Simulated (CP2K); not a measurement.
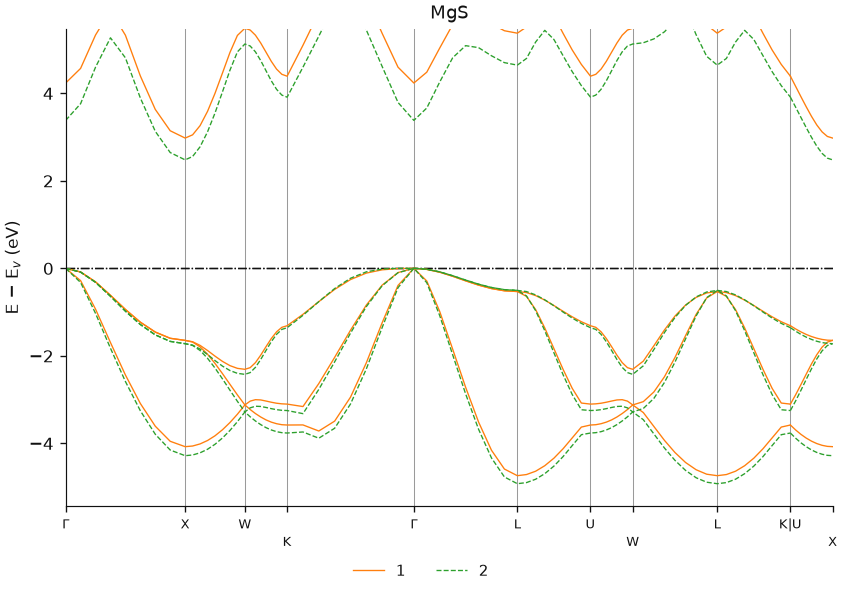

Band structures of rocksalt MgS, space group Fm-3m, 2 atoms in the primitive cell (cubic a = 5.203 Å), by two methods on the same cell. Each is counted from its own valence-band top.

Which curve is which? The methods: TB-mBJ, LDA.

Answer. 1 is TB-mBJ; 2 is LDA. TB-mBJ gives a gap of 2.98 eV along the path and LDA gives a gap of 2.48 eV along the path.

Settings. TB-mBJ: POTENTIAL_UZH S GTH-PBE-q6, Mg GTH-PBE-q10; TZVP-MOLOPT-PBE-GTH basis, no spin polarisation, no spin-orbit coupling, 9×9×9 k mesh, Fermi-Dirac smearing of 0.1 eV (CP2K). LDA: GTH_POTENTIALS S GTH-PADE-q6, Mg GTH-PADE-q10; TZVP-MOLOPT-PBE-GTH basis, no spin polarisation, no spin-orbit coupling, 9×9×9 k mesh, Fermi-Dirac smearing of 0.01 eV (CP2K 2026.2).

The basis of atomic orbitals isn't converged, which shifts gaps and empty levels. TB-mBJ: this is a model potential without an energy functional, so only levels have meaning. TB-mBJ: the potentials were made for another functional. LDA, GGA and most meta-GGA functionals understate gaps.

Wall times with 2 atoms in the input: LDA band structure, 10 s on 2 threads of Arm Neoverse V2; TB-mBJ band structure, 78 s on one thread of Arm Neoverse V1. Launch command of the longer: `OMP_NUM_THREADS=1 cp2k.psmp -i mgs_bands.inp -o mgs_bands.out`. This isn't a like-for-like benchmark. The hosts were shared, so the times are rough.
